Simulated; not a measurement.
Scan of the plane-wave cutoff (density cutoff scaled with it).
System: HfN (Fm-3m, 2 atoms in the cell).
Method: DFT, PBE, PAW with the program's default frozen-core files, scalar-relativistic; 10×10×10 k-mesh, Fermi–Dirac smearing of 0.03 eV.
ΔE is the free energy less its value at the largest setting, 800 eV.
Dashed lines or grey bands mark the tolerance: 1 meV/atom.
Values: 150 eV, 250 eV, 300 eV, 350 eV and 800 eV.

### How do the results converge (to 1 meV/atom)?

The free energy at the last setting but one, 350 eV, is still more than 1 meV/atom from the largest setting's value, so the scan doesn't show it converged. It is off by 21000 meV/atom at 150 eV, 180 meV/atom at 300 eV and 42 meV/atom at 350 eV (always above it). The smaller bases give higher energies, which fall towards the limit as the basis grows.

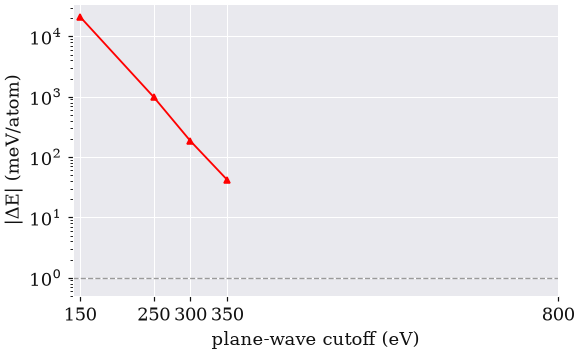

Timing: 5 timed runs behind this (inputs of 2 atoms) took 2.5 to 6.1 s of wall time each (median 3 s), on one thread of Arm Neoverse V1. The hosts were shared, and the program was a development build.
